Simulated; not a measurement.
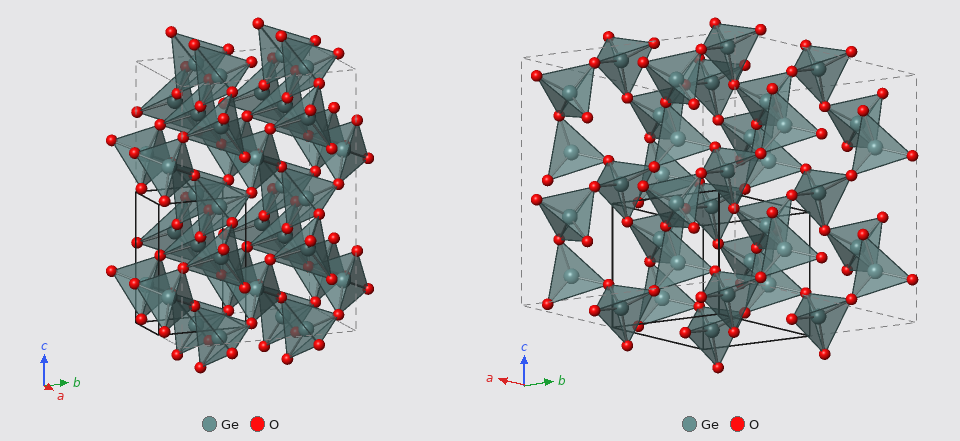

Polyhedra are drawn about Ge (bonds: Ge–O below 2 Å); other atoms are plain spheres. Two views of the same piece.

GeO₂ (space group P3_121, No. 152). Coordinates: a calculation's input that goes back to an entry of the Crystallography Open Database (an earlier step may have relaxed or displaced it).

Q: What figure surrounds each Ge atom, and what does it share with the other drawn polyhedra?

A: Ge: GeO4 tetrahedron, sharing corners with four neighbours.

Q: How do these polyhedra hang together as a whole?

A: They form a three-dimensional framework of corner-sharing tetrahedra.

Q: Give the Qⁿ label of each tetrahedral site (n: corners shared with another such tetrahedron).

A: Qⁿ labels: Ge Q⁴.

Q: How far apart are the centres of linked polyhedra?

A: Centre to centre across a shared corner: 3.15 Å.

Time and hardware: the PBEsol single point behind this (9 atoms in its input) needed 2 s of wall time on 2 threads of AMD EPYC 9R45 (Zen 5), with a peak memory of 0.48 GiB. The host was shared, and the program was a development build.
